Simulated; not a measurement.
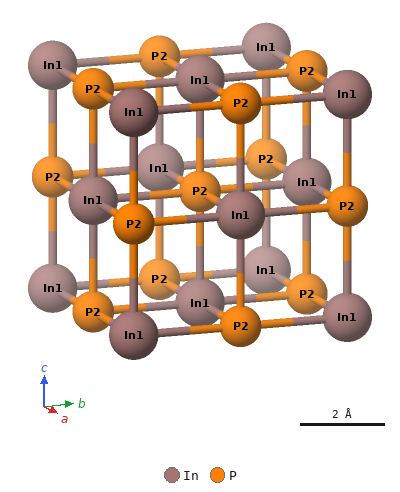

**Figure 1.** The structure as given in the input (ball-and-stick view of the cell 4 times as large as that of the calculation, set on its symmetry axes, seen slightly off an axis; atoms are numbered from 1 in the order of the input). An atom can appear more than once, as a periodic image. Near neighbours in the periodic cell (some may lie outside the picture): In has 6 P at 2.73 Å; P has 6 In at 2.73 Å.

Run report: InP, geometry relaxation

System: InP (Fm-3m, 2 atoms in the cell).
Method: DFT PBEsol, scalar-relativistic, plane waves, PAW, no spin polarisation.

The structure derives from an entry of the Crystallography Open Database. Figures and captions count atoms from 1; the log counts them from 0 in places.

The program's output:
```
Engine: dft, x86_64-unknown-linux-gnu
Pseudopotentials: kind: paw
Pseudopotential: In, paw, valence charge 13, recommended cutoff 420 eV (normal), In.paw
Pseudopotential: P, paw, valence charge 5, recommended cutoff 420 eV (normal), P.paw
Functional definition: PBEsol
  exchange = pbesol_x
  correlation = pbesol_c
Crystal: 2 atoms, lattice volume = 40.614 Å³
Basis set: ecut = 420 eV, 821 PW (Γ), exchange–correlation on 54×54×54 points (8 copies of the dense FFT grid, shifted against one another)
Bands: 13, of which v1, the nominal top of the filled ones, is band 9 counted from 1 (8 counted from 0)
Symmetry: 48 space group operations
Space group: Fm-3m (ITA 225), of the structure as read, at distance tolerance 3.4e-5 Å
k-points: 104 of 2744
Non-local potential: In, projectors of the file, l = 0: 2, l = 1: 2, l = 2: 2, l = 3: 2
Non-local potential: P, projectors of the file, l = 0: 2, l = 1: 2, l = 2: 2
PAW form: soft (Blöchl's): semilocal exchange-correlation on the pseudo side does not see the compensation charge
PAW frozen core: In, regenerated for the run's functional, and the local potential with it (the file was generated under x = pbe(κ = 0.804, μ = 0.2195149727645171), c = pbe(β = 0.06672455060314922))
PAW frozen core: P, regenerated for the run's functional, and the local potential with it (the file was generated under x = pbe(κ = 0.804, μ = 0.2195149727645171), c = pbe(β = 0.06672455060314922))
PAW one-centre angular grid: In, 590 points (default); XC on 64 Gauss nodes
PAW one-centre angular grid: P, 110 points (default); XC on 64 Gauss nodes
Initial density: superposition of atomic densities (neutral atoms: chi_scale 0, normalization atom), corrected by the library's trained network
Initial wavefunctions: pseudopotential atomic-orbital guess
Functional: x = pbesol(κ = 0.804, μ = 0.12345679012345678), c = pbesol(β = 0.046)
SCF iter   1: F=—  HF=-6265.519265 eV  |F-HF|=—  |Δ(HF+E_count)|=         —  Δρ=6.86e-3  dr2=3.06e-2  ethr=1.77e-3  ⟨swp⟩=5.8  Hψ=8485  notcnv=0
preconditioner: auto → Kerker (q_TF=auto, 2.382 Å⁻¹)  [metal: Δε(μ)=0.042 eV  Ē_g=14.881 eV  σ=0.100 eV  W_gap=0.22  n_scr=14 (ndim 8)  ℏωp=24.7 eV  f_vac=0.000  D(μ)=1.19/eV (n_scr^D=14)]
SCF iter   2: F=—  HF=-6265.510765 eV  |F-HF|=—  |Δ(HF+E_count)|=   8.50e-3  Δρ=3.95e-3  dr2=9.18e-3  ethr=1.70e-4  ⟨swp⟩=1.4  Hψ=2248  notcnv=0
SCF iter   3: F=—  HF=-6265.507955 eV  |F-HF|=—  |Δ(HF+E_count)|=   2.81e-3  Δρ=1.12e-3  dr2=3.26e-4  ethr=5.10e-5  ⟨swp⟩=3.0  Hψ=2494  notcnv=0
SCF iter   4: F=—  HF=-6265.507882 eV  |F-HF|=—  |Δ(HF+E_count)|=   7.36e-5  Δρ=4.64e-4  dr2=6.35e-5  ethr=1.81e-6  ⟨swp⟩=2.0  Hψ=2136  notcnv=0
SCF iter   5: F=—  HF=-6265.507895 eV  |F-HF|=—  |Δ(HF+E_count)|=   1.32e-5  Δρ=1.47e-4  dr2=7.66e-6  ethr=3.53e-7  ⟨swp⟩=2.2  Hψ=2187  notcnv=0
SCF iter   6: F=—  HF=-6265.507894 eV  |F-HF|=—  |Δ(HF+E_count)|=   1.11e-6  Δρ=3.47e-5  dr2=5.57e-7  ethr=4.26e-8  ⟨swp⟩=2.1  Hψ=2181  notcnv=0
SCF iter   7: F=-6265.507894 eV  HF=-6265.507894 eV  |F-HF|=5.40e-9  |Δ(HF+E_count)|=   9.49e-8  Δρ=3.90e-6  dr2=9.20e-9  ethr=5.56e-10  ⟨swp⟩=11.0  Hψ=10128  notcnv=0
SCF 1 converged in 7 iterations: F = -6265.507894 eV  dr2 = 9.20e-9
  greatest PAW one-centre occupation: 0.982 electrons in one spin orbital (limit 2), on the In atom at site 0 (counted from 0), in its partial waves of l = 2
relax step   1: F+E_penalty+E_count = -6265.50789352 eV  Δ(F+E_penalty+E_count) = +0.000e0 eV  max|allowed force component| = 1.216e-29 eV/Å  Δτ_max = 0.0000 Å  P = +0.124 GPa  Ω = 40.614 Å³  (7 SCF iters, dr2 threshold 1.00e-7 eV, accepted)
Crystal: 2 atoms, lattice volume = 40.710 Å³
Initial density: handed on by an earlier stage of this run
Initial wavefunctions: those handed on with the density
iter 1 solved again at ethr=5.22e-8 eV; its pass at ethr=3.10e-3 eV (dr2=9.39e-6 eV) is discarded
SCF iter   1: F=—  HF=-6265.507883 eV  |F-HF|=—  |Δ(HF+E_count)|=         —  Δρ=1.10e-4  dr2=9.06e-6  ethr=5.22e-8  ⟨swp⟩=2.9  Hψ=9379  notcnv=0
preconditioner: auto → Kerker (q_TF=auto, 2.381 Å⁻¹)  [metal: Δε(μ)=0.022 eV  Ē_g=14.857 eV  σ=0.100 eV  W_gap=0.13  n_scr=14 (ndim 8)  ℏωp=24.7 eV  f_vac=0.000  D(μ)=1.23/eV (n_scr^D=14)]
SCF iter   2: F=—  HF=-6265.507881 eV  |F-HF|=—  |Δ(HF+E_count)|=   1.70e-6  Δρ=5.84e-5  dr2=2.34e-6  ethr=5.03e-8  ⟨swp⟩=1.1  Hψ=1365  notcnv=0
SCF iter   3: F=—  HF=-6265.507881 eV  |F-HF|=—  |Δ(HF+E_count)|=   5.71e-7  Δρ=1.22e-5  dr2=6.74e-8  ethr=1.30e-8  ⟨swp⟩=2.0  Hψ=1620  notcnv=0
SCF iter   4: F=-6265.507881 eV  HF=-6265.507881 eV  |F-HF|=4.54e-10  |Δ(HF+E_count)|=   1.15e-8  Δρ=3.08e-6  dr2=4.81e-9  ethr=2.14e-10  ⟨swp⟩=10.0  Hψ=9134  notcnv=0
SCF 2 converged in 4 iterations: F = -6265.507881 eV  dr2 = 4.81e-9
relax step   2: F+E_penalty+E_count = -6265.50788054 eV  Δ(F+E_penalty+E_count) = +1.298e-5 eV  max|allowed force component| = 4.602e-31 eV/Å  Δτ_max = 0.0000 Å  P = -0.076 GPa  Ω = 40.710 Å³  energy of the carried Pulay correction = -2.728e-5 eV  (4 SCF iters, dr2 threshold 3.85e-8 eV, accepted)
Crystal: 2 atoms, lattice volume = 40.673 Å³
iter 1 solved again at ethr=7.47e-9 eV; its pass at ethr=3.10e-3 eV (dr2=1.34e-6 eV) is discarded
SCF iter   1: F=—  HF=-6265.507900 eV  |F-HF|=—  |Δ(HF+E_count)|=         —  Δρ=4.18e-5  dr2=1.34e-6  ethr=7.47e-9  ⟨swp⟩=2.9  Hψ=9379  notcnv=0
preconditioner: auto → Kerker (q_TF=auto, 2.382 Å⁻¹)  [metal: Δε(μ)=0.022 eV  Ē_g=14.860 eV  σ=0.100 eV  W_gap=0.13  n_scr=14 (ndim 8)  ℏωp=24.7 eV  f_vac=0.000  D(μ)=1.23/eV (n_scr^D=14)]
SCF iter   2: F=—  HF=-6265.507900 eV  |F-HF|=—  |Δ(HF+E_count)|=   1.31e-7  Δρ=2.17e-5  dr2=3.30e-7  ethr=7.46e-9  ⟨swp⟩=1.1  Hψ=1367  notcnv=0
SCF iter   3: F=-6265.507900 eV  HF=-6265.507900 eV  |F-HF|=1.04e-9  |Δ(HF+E_count)|=   9.19e-8  Δρ=4.24e-6  dr2=8.22e-9  ethr=8.07e-11  ⟨swp⟩=9.2  Hψ=10204  notcnv=0
SCF 3 converged in 3 iterations: F = -6265.507900 eV  dr2 = 8.22e-9
relax step   3: F+E_penalty+E_count = -6265.50789967 eV  Δ(F+E_penalty+E_count) = -1.913e-5 eV  max|allowed force component| = 2.301e-30 eV/Å  Δτ_max = 0.0000 Å  P = -0.000 GPa  Ω = 40.673 Å³  energy of the carried Pulay correction = -1.689e-5 eV  (3 SCF iters, dr2 threshold 1.45e-8 eV, accepted)
Initial wavefunctions: pseudopotential atomic-orbital guess (no wavefunctions were taken with the density)
iter 1 solved again at ethr=9.39e-7 eV; its pass at ethr=3.10e-3 eV (dr2=1.69e-4 eV) is discarded
SCF iter   1: F=—  HF=-6265.507920 eV  |F-HF|=—  |Δ(HF+E_count)|=         —  Δρ=6.65e-6  dr2=1.35e-8  ethr=9.39e-7  ⟨swp⟩=3.0  Hψ=11805  notcnv=0
eigensolver tolerance schedule: the retry pair's looser diagonalisation over-reported the residual by 12486.59 of it (diagonalisation noise at an unbounded share of the residual, at the tolerance the schedule requests for it); recorded, not acted on — ethr = c·dr2/N_el stays at c = 1.0e-1
SCF iter   2: F=—  HF=-6265.507919 eV  |F-HF|=—  |Δ(HF+E_count)|=   9.14e-7  Δρ=3.18e-6  dr2=3.32e-9  ethr=7.52e-11  ⟨swp⟩=4.0  Hψ=3336  notcnv=0
SCF iter   3: F=—  HF=-6265.507919 eV  |F-HF|=—  |Δ(HF+E_count)|=  2.49e-10  Δρ=1.90e-6  dr2=1.38e-9  ethr=1.85e-11  ⟨swp⟩=1.3  Hψ=1389  notcnv=0
SCF iter   4: F=—  HF=-6265.507919 eV  |F-HF|=—  |Δ(HF+E_count)|=  3.62e-10  Δρ=4.65e-7  dr2=4.78e-11  ethr=7.68e-12  ⟨swp⟩=2.6  Hψ=1976  notcnv=0
SCF iter   5: F=-6265.507919 eV  HF=-6265.507919 eV  |F-HF|=1.82e-12  |Δ(HF+E_count)|=  7.28e-12  Δρ=5.55e-8  dr2=1.62e-12  ethr=1.00e-12  ⟨swp⟩=7.2  Hψ=7249  notcnv=0
SCF 4 converged in 5 iterations: F = -6265.507919 eV  dr2 = 1.62e-12
relax step   4: F+E_penalty+E_count = -6265.50791928 eV  Δ(F+E_penalty+E_count) = -1.961e-5 eV  max|allowed force component| = 8.053e-31 eV/Å  Δτ_max = 0.0000 Å  P = -0.000 GPa  Ω = 40.673 Å³  stress off target by 1.34e-4 GPa  SCF on the basis re-selected at this cell (its energy is not comparable with the rows above)  (5 SCF iters)
```

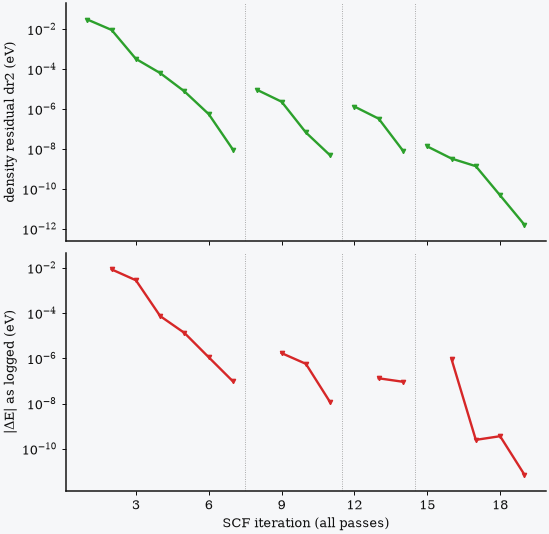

**Figure 2.** Convergence of the self-consistent field: density residual dr2 and size of the energy change against the SCF iteration. The dotted lines part the SCF passes of the relaxation: geometry steps, rejected trials and re-solves on a re-selected basis. The passes take 7, 4, 3 and 5 iterations.

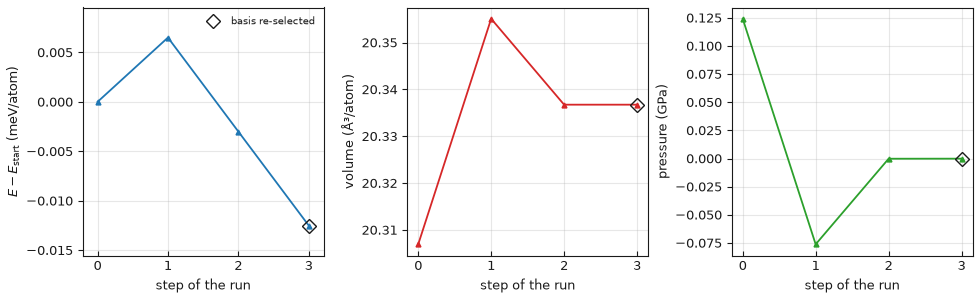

**Figure 3.** Progress of the relaxation, step by step (the first geometry is step 0 here and step 1 in the log). No atom moves by more than 0.005 Å relative to the cell. Over 2 geometry steps the energy falls by next to nothing (0.0 meV per atom). All forces vanish by symmetry, so only the cell relaxes. The pressure goes from 0.12 to 0.00 GPa. A last SCF at the same geometry on a re-selected plane-wave basis shifts the energy by next to nothing (0.0 meV per atom).

```
basis re-selected at this cell: Δ(F+E_penalty+E_count) = -1.961e-5 eV, ΔP = +0.000 GPa vs the last step (what re-selecting the basis moved, of the pressure what is left beyond the Pulay correction that the steps carried, after the strain that the cell walked since its last selection, with what the two solves' SCF thresholds leave and, on support functions, any second-order correction that the steps lacked; it is no measure of the basis error at this ecutwfc). This SCF's stress stands 1.34e-4 GPa from its target on what of the cell is left free (relax.cell.stress_tol is 5.00e-2 GPa) and its largest allowed force component is 8.05e-31 eV/Å (relax.f_tol is 5.00e-3 eV/Å): within both
SCF converged after 5 iterations
Free energy (F): -6265.507919 eV
Harris-Foulkes:  -6265.507919 eV  (|F-HF|=1.82e-12)
Internal energy: -6265.501787 eV  (E = F + TS)
E sigma→0 (E₀):  -6265.504853 eV
Entropy (-TS):   -0.006132 eV (-3.066 meV/atom)
Fermi energy:    9.668209 eV
--- Per-component energies (eV) ---
  E_band       = -5.334044
  E_kinetic    = 313.212531
  E_local      = -1168.152495  (includes V_loc(G=0)·N_el)
  E_nonlocal   = 403.030266
  E_hartree    = 459.227148
  E_xc         = -274.443537
  E_vxc        = -160.616632  (∫ρ·V_xc dr)
  E_paw        = -4638.745579  (= ΣΔE_a)
  E_vpaw       = -311.262004  (= ΣTr[D̂ρ^β])
  E_aug_tail   = 0.000029  (compensation charges beyond the density's cutoff)
  E_ewald      = -1359.912149
  E_core_change = 0.281999  (= ΣΔE_core)
  E_smearing   = -0.006132  (= −TS)
  E_closure    = 0.000000  (closes the sum)
  Σ components = -6265.507919   (vs F -6265.507919, Δ=0.00e0)
--- Forces (eV/Å), atoms counted from 1 ---
  atom   1  In     0.00000000     0.00000000     0.00000000
  atom   2  P      0.00000000    -0.00000000     0.00000000
  max |Σ_I F_I| component: 3.68e-30 eV/Å
--- Stress (GPa, compression-positive) ---
       -0.000134       0.000000       0.000000
        0.000000      -0.000134      -0.000000
        0.000000       0.000000      -0.000134
  P = ⅓ Tr σ = -0.0001 GPa (-0.001 kbar)
--- Band table (eV; the first three rows and the last of 104) ---
  k-point 0: bands = ["-4.4985", "-4.4985", "-4.4730", "-4.4730", "-4.4730", "-2.6539", "9.3955", "9.3955", "9.3955", "10.5244", "16.7458", "16.7458", "16.7458"]
  k-point 1: bands = ["-4.5012", "-4.5012", "-4.4733", "-4.4693", "-4.4693", "-2.5867", "8.6117", "9.4070", "9.4070", "11.2045", "16.2927", "16.7181", "16.7181"]
  k-point 2: bands = ["-4.5105", "-4.5105", "-4.4745", "-4.4569", "-4.4569", "-2.3866", "7.4125", "9.4436", "9.4436", "12.0426", "15.6586", "16.1209", "16.1209"]
  k-point 103: bands = ["-4.7779", "-4.5003", "-4.4678", "-4.4236", "-4.3396", "0.8897", "4.8608", "5.2915", "5.8693", "11.8379", "14.7766", "15.7256", "17.0762"]
--- Relaxed structure (3 steps of the walk, 3 accepted, 1 SCFs on fresh bases) ---
  F+E_penalty+E_count = -6265.50791928 eV   max|allowed force component| = 8.053e-31 eV/Å   (the final SCF, on the basis selected at the relaxed cell)
  cell:  # Å, volume = 40.6735 Å³
    - [4.39378813309789e-34, 2.7295669623807117, 2.7295669623807117]
    - [2.7295669623807117, 6.686705547900905e-34, 2.7295669623807117]
    - [2.7295669623807117, 2.7295669623807117, 1.9107645123358462e-34]
  atoms:
    - { symbol: In, position: [-1.1765429953500317e-35, 4.1179004837257634e-35, 1.7648144930244291e-35] }
    - { symbol: P, position: [0.5, 0.5, 0.5] }
```

Trajectory as extended XYZ (Å, eV, eV/Å), 4 frames, from step=1 to step=4:
```
2
Lattice="0.0000 2.7282 2.7282 2.7282 0.0000 2.7282 2.7282 2.7282 0.0000" Properties=species:S:1:pos:R:3:forces:R:3 step=1 energy=-6265.50789 pressure_GPa=0.12
In    0.0000    0.0000    0.0000    0.0000   0.0000   0.0000
P     2.7282    2.7282    2.7282    0.0000   0.0000   0.0000
2
Lattice="0.0000 2.7304 2.7304 2.7304 0.0000 2.7304 2.7304 2.7304 0.0000" Properties=species:S:1:pos:R:3:forces:R:3 step=2 energy=-6265.50788 pressure_GPa=-0.08
In    0.0000    0.0000    0.0000    0.0000   0.0000   0.0000
P     2.7304    2.7304    2.7304    0.0000   0.0000   0.0000
2
Lattice="0.0000 2.7296 2.7296 2.7296 0.0000 2.7296 2.7296 2.7296 0.0000" Properties=species:S:1:pos:R:3:forces:R:3 step=3 energy=-6265.50790 pressure_GPa=-0.00
In    0.0000    0.0000    0.0000    0.0000   0.0000   0.0000
P     2.7296    2.7296    2.7296    0.0000   0.0000   0.0000
2
Lattice="0.0000 2.7296 2.7296 2.7296 0.0000 2.7296 2.7296 2.7296 0.0000" Properties=species:S:1:pos:R:3:forces:R:3 step=4 energy=-6265.50792 pressure_GPa=-0.00
In    0.0000    0.0000    0.0000    0.0000   0.0000   0.0000
P     2.7296    2.7296    2.7296    0.0000   0.0000   0.0000
```

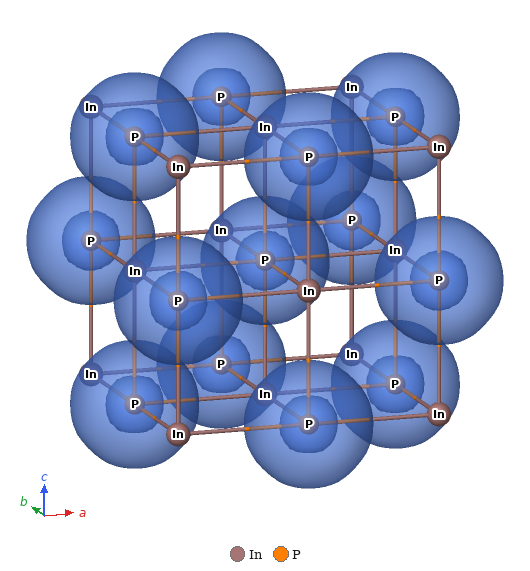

**Figure 4.** Isosurface of the electron localisation function at 0.6 (blue), seen slightly off an axis. Core shells and regions of very low density are left out. Sticks mark near contacts. The outline is the cell set on symmetry axes. Profiles from the grid: In–P (2.73 Å): the ELF peaks at about 0.85 in the valence shell of P, 0.9 Å from its nucleus, and drops to about 0.20 between the two atoms. In a PAW calculation such maps are meaningful between the atoms, not at the nuclei.

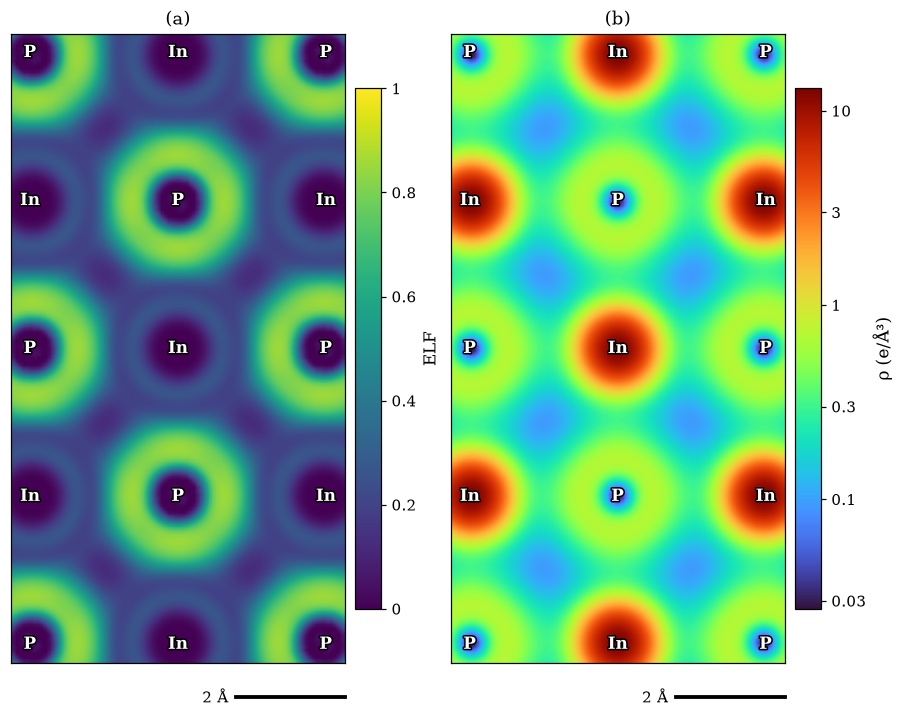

**Figure 5.** (a) ELF; (b) valence pseudo-density on the (100) plane of the conventional cell. The section cuts through In and P sites. In–P (2.73 Å): ρ at the midpoint is about 0.31 e/Å³; the ELF peaks at about 0.85 in the valence shell of P, 0.9 Å from its nucleus, and drops to about 0.20 between the two atoms. Away from the nuclei the density in this plane falls to 0.09 e/Å³ at its lowest.

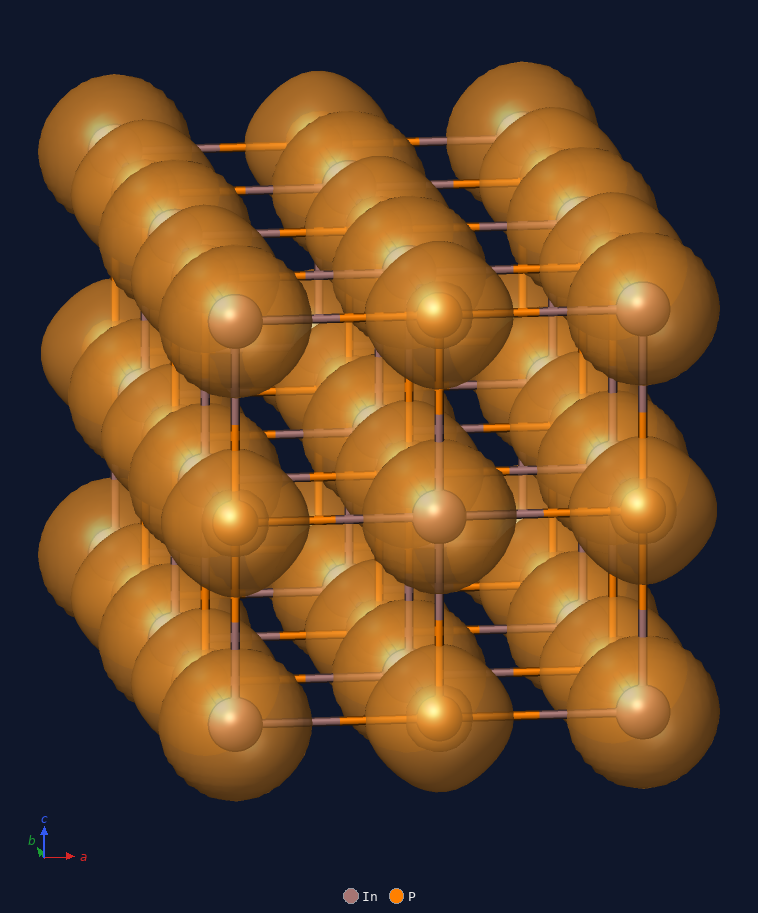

**Figure 6.** Isosurface of the valence pseudo-density at 0.5 e/Å³ (orange), seen at an oblique angle. Sticks mark near contacts. The outline is the cell set on symmetry axes. At this value the density breaks into separate islands; it holds about 65 % of the electrons treated as valence (semicore included). It is pinched off along the In–P (2.73 Å) contacts. On the grid the lowest density along these lines, outside the cores, is 0.31 e/Å³ (In–P, 2.73 Å).

The run was set up as follows.

The input:
```yaml
crystal:
  lattice:
    - [0.0, 2.7282328426, 2.7282328426]
    - [2.7282328426, 0.0, 2.7282328426]
    - [2.7282328426, 2.7282328426, 0.0]
  atoms:
    - { symbol: In, position: [0.0, 0.0, 0.0] }
    - { symbol: P, position: [0.5, 0.5, 0.5] }
basis:
  ecutwfc: 420
kpoints:
  mp_grid: { grid: [14, 14, 14] }
hamiltonian:
  xc: pbesol
scf:
  occupations: { method: gaussian, width: 0.1 }
output:
  forces: true
  stress: true
  eigenvalues: true
  write_density: true
  write_potential: true
  elf: true
  volumetric_format: npy
relax:
  adjacent_minimum: "off"
  f_tol: 0.005
  max_steps: 80
  cell: { stress_tol: 0.05 }
```

Command:
```bash
dft run input.yaml --threads 2 --pin off --max-ram 5120MiB --backend cpu --events-out ev --progress --plain --runs-dir out
```

Key numbers:

- outcome: converged
- space group (tolerance 0.01 Å): Fm-3m (225)
- electrons treated: 18
- free energy: −6265.5079 eV
- Fermi energy: 9.668 eV
- gap on the k-point mesh: none (metallic)
- pressure: 0.00 GPa
- final volume: 40.67 Å³
- largest force (length of the vector) at the end: under 0.001 eV/Å
- final cell: a = 3.860 Å, b = 3.860 Å, c = 3.860 Å, α = 60.00°, β = 60.00°, γ = 60.00°
- hardware: 2 threads of Intel Xeon @ 2.50GHz (Skylake/Cascade Lake), 32 GiB of memory available, shared host
- wall time: 8.1 s (CPU time 16 s)
- peak memory: 0.43 GiB
